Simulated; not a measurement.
System: rocksalt KI, space group Fm-3m (No. 225), 2 atoms in the primitive cell, in a cell relaxed beforehand; cubic a = 7.005 Å. Here the cell is stretched along z by ±0.5 %, with x and y held, and the atoms are carried along without relaxing. PBEsol, built-in PAW set, spin-orbit coupling, no magnetisation, 6×6×6 k mesh, 420 eV cutoff, fixed occupations.

Unstrained, the conduction levels that are followed lie 3.55 eV (Γ) and 4.46 eV (X) above the valence top at Γ.

How will the band edges respond?

Answer. For each 1 % of strain: −21 meV at Γ, +25 meV at X [001] and +17 meV at X [100]/[010]. For the X levels E[001] − E[100] = Ξu (εzz − εxx), and the splitting is +8 meV for 1 %, so Ξu = 0.8 eV.

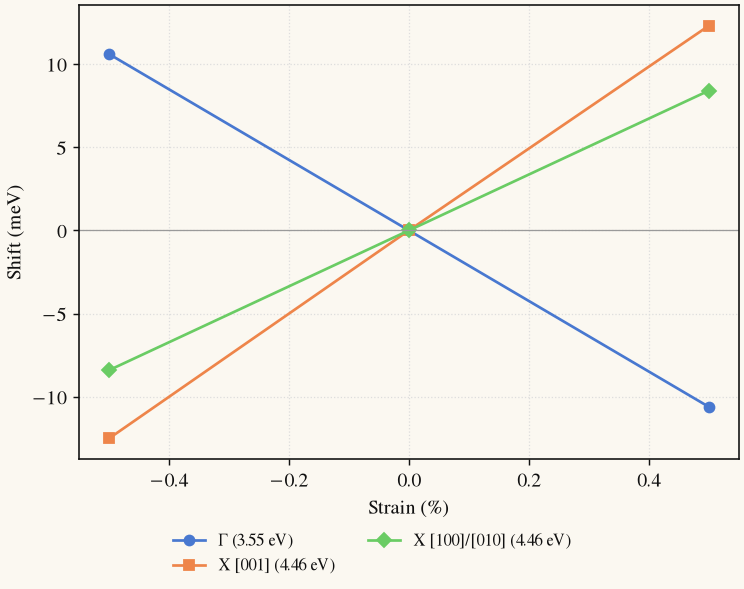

Shifts of the lowest conduction level at the points named, against the centre of the valence top at Γ (unstrained energies in the legend). Directions are on the cubic axes.

The PAW data sets were made with another functional. LDA, GGA and most meta-GGA functionals understate gaps.

Timing: 3 timed runs behind this (inputs of 2 atoms) took 16 to 25 s of wall time each, on one thread of Arm Neoverse V1. Launch command: `dft run input.yaml --threads 1 --pin off --max-ram 3072MiB --backend cpu --events-out ev --progress --plain --runs-dir out`. The hosts were shared, and the program was a development build.
